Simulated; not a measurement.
```cif
data_structure
_symmetry_space_group_name_H-M 'P 1'
_symmetry_Int_Tables_number 1
_cell_length_a 3.8077
_cell_length_b 3.8077
_cell_length_c 3.8077
_cell_angle_alpha 90.000
_cell_angle_beta 90.000
_cell_angle_gamma 90.000
_cell_volume 55.20
loop_
_atom_site_label
_atom_site_type_symbol
_atom_site_fract_x
_atom_site_fract_y
_atom_site_fract_z
_atom_site_occupancy
In1 In 0.00000 0.00000 0.00000 1
Sb1 Sb 0.50000 0.50000 0.50000 1
```

Space group Pm-3m; a structure from a database of computed crystals, not necessarily the ambient phase; computed pressure about −2 GPa in this cell.

All numbers below come from DFT PBE+D3(BJ), scalar-relativistic, plane waves, PAW.

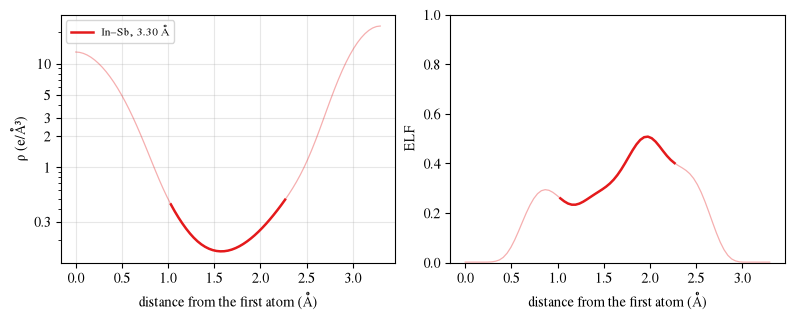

InSb. Valence electron density and ELF along straight lines between neighbouring atoms. Thin, pale parts lie inside the atomic spheres.

The density is the valence pseudo-density of a PAW calculation; it isn't the true density close to the nuclei.

> What can be read from the curves?

In–Sb (3.30 Å): ρ at the midpoint is about 0.16 e/Å³; the ELF is about 0.35 at the midpoint: no localised pair shows between them.

Run time: the PBE+D3(BJ) single point behind this (2 atoms in its input) took 9.2 s on one thread of Intel Xeon at 2.7 GHz, with a peak memory of 0.44 GiB. The command was `dft run input.yaml --threads 1 --pin off --max-ram 2560MiB --backend cpu --events-out ev --progress --plain --runs-dir out`. The host was shared, and the program was a development build.
